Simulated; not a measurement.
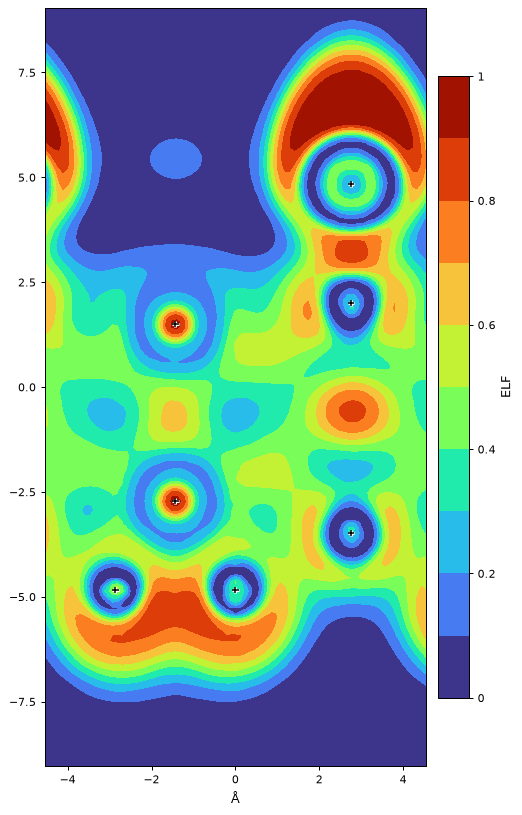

The ELF on a plane through atoms (crosses mark nuclei in the plane).

Level of theory: DFT PBEsol, scalar-relativistic, plane waves, PAW.

Candidates:
A. MgAl8Cu4 (slab), a = 4.83 Å, b = 4.88 Å, c = 26.13 Å, α = 90.00°, β = 90.00°, γ = 119.67°. Computed without spin polarisation.
B. MoS2 (slab), a = 3.14 Å, b = 6.54 Å, c = 26.90 Å, α = 90.00°, β = 90.00°, γ = 103.90°. Computed without spin polarisation.
C. SiC, a = 4.36 Å, b = 4.36 Å, c = 4.36 Å, α = 90.00°, β = 90.00°, γ = 90.00°. Space group F-43m.

**Which system is this?**

Candidate A: MgAl8Cu4 on the (110) plane of the calculation cell, a cut from vacuum to vacuum, which holds Al, Cu and Mg. Mg–Al (2.84 Å): the ELF peaks at about 0.85 in the valence shell of Al, 1.1 Å from its nucleus, and is about 0.85 at the midpoint.

Cost: 3 timed runs behind this (inputs of 2 to 15 atoms) needed 20 s to 6.7 min of wall time each, on 1 to 2 threads of various Arm Neoverse and Intel Xeon processors. The hosts were shared, and the program was a development build.
